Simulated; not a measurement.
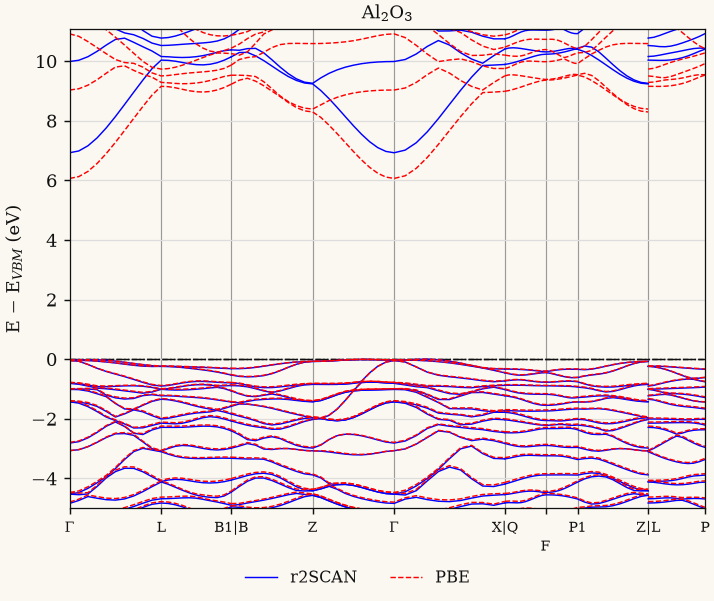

Band structures of Al₂O₃, space group R-3 (No. 148), 10 atoms in the primitive cell (a = 4.798 Å, c = 13.388 Å (hexagonal axes)), by two methods on the same cell. Each is counted from its own valence-band top.

> What changes from one method to the other?

r2SCAN gives a gap of 6.93 eV along the path and PBE gives a gap of 6.06 eV along the path. Over the top 3 filled bands the two differ by 0.01 eV on average.

Settings. r2SCAN: built-in PAW, no spin polarisation, no spin-orbit coupling, 7×7×7 k mesh, 500 eV cutoff, Fermi-Dirac smearing of 0.05 eV. PBE: built-in PAW, no spin polarisation, no spin-orbit coupling, 7×7×7 k mesh, 420 eV cutoff, Fermi-Dirac smearing of 0.05 eV.

In reduced coordinates of the cell that was run, L is (0.5, 0, 0), B1 is (0.5, 0.231, −0.231), B is (0.769, 0.5, 0.231), Z is (0.5, 0.5, 0.5), X is (0.365, 0, −0.365), Q is (0.635, 0.365, 0), F is (0.5, 0.5, 0), P1 is (0.635, 0.635, 0.231) and P is (0.769, 0.365, 0.365). The cell is at 8 GPa in PBE and 1 GPa in r2SCAN. LDA, GGA and most meta-GGA functionals understate gaps. The usual form of Al2O3 is corundum. r2SCAN: the PAW data sets were made with another functional.

Wall times with 10 atoms in the input: PBE band structure, 12 s on 4 threads of Arm Neoverse N1; r2SCAN band structure, 15 s on 4 threads of Arm Neoverse V2. Launch command: `dft run input.yaml --threads 4 --pin off --max-ram 11264MiB --backend cpu --events-out ev --progress --plain --runs-dir out`. This isn't a like-for-like benchmark. The hosts were shared, and the program was a development build.
